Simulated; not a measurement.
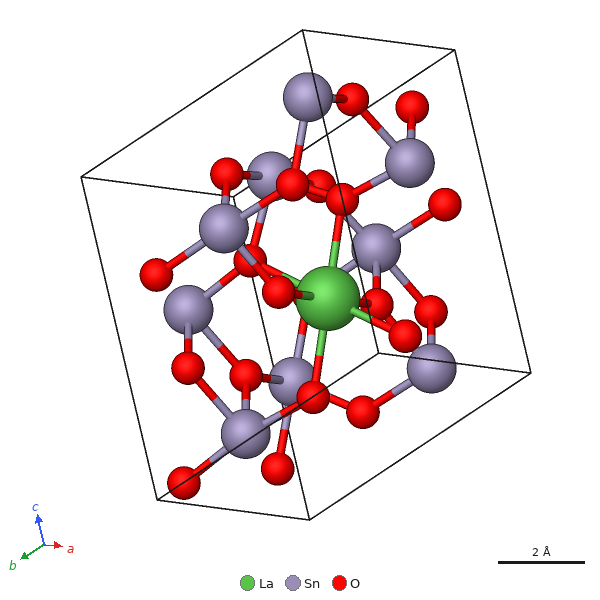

We look at a ball-and-stick model of the crystal from a general direction. Atoms at the boundary of the supercell (the box) are drawn once for each face, edge or corner they touch. The host is SnO$_{2}$, in a cell of 24 sites, and the cell carries a charge of -1.

Question: Describe the defect.

Answer: Lanthanum on a tin site (a substitutional impurity). It is bonded to six O in a distorted octahedral arrangement at about 2.2 to 2.3 Å.

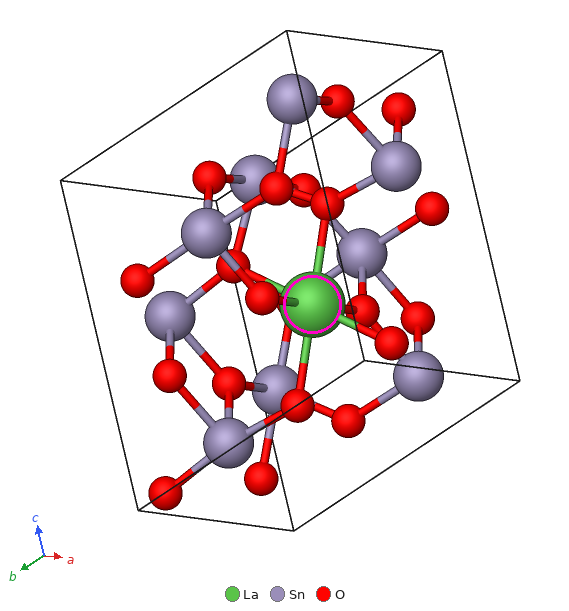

The same cell with a ring at the defect's site.

The atoms were relaxed in the host's cell with DFT PBE, scalar-relativistic, plane waves, PAW.

Time and hardware: the PBE relaxation behind this (24 atoms in its input) took 23 s on 8 threads of Arm Neoverse V1, with a peak memory of 1.6 GiB. The machine was shared with other jobs. The program was a development build.
